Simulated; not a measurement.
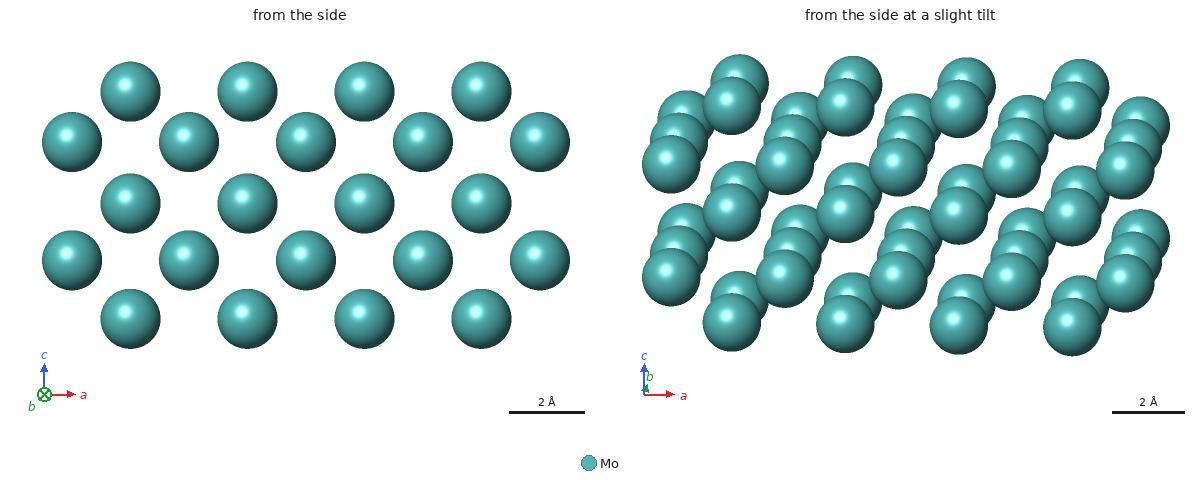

A spheres-only picture of a periodic slab, seen from the side and from the side at a slight tilt. The surface normal points up in side views; the vacuum is left out. 2×1 cells are drawn in the plane, with atoms at the edges repeated.

The cell holds 20 Mo. The slab was cut from bulk Mo (Im-3m).

### What is the thickness of the slab?

About 6 Å from the lowest to the highest atom.

### Write the layer sequence, upper face first.

Five planes: Mo / Mo / Mo / Mo / Mo.

### Which (hkl) is this?

(1 0 0).

Setup: DFT PBE, scalar-relativistic, plane waves, PAW; E_cut = 420 eV, k-grid 3×3×1, Gaussian smearing of 0.1 eV, no spin polarisation.

### What work functions does the calculation give?

3.90 eV at the top and 4.01 eV at the bottom.

The cell started as a structure as deposited in the Crystallography Open Database, from which, or from its relaxed cell, a slab was cut. The atoms were relaxed in a fixed cell with the program, DFT PBE, scalar-relativistic, plane waves, PAW, but for eight held in place.

Some atoms were held in place while the others relaxed, and force components of up to 1.0 eV/Å remain on the held ones.

Run time: a run of the PBE relaxation behind this (20 atoms in its input) needed 93 s on 4 threads of Arm Neoverse V1, with a peak memory of 2 GiB. Command: `dft run input.yaml --threads 4 --pin off --max-ram 10240MiB --backend cpu --events-out ev --progress --plain --runs-dir out`. The host was shared, and the program was a development build.
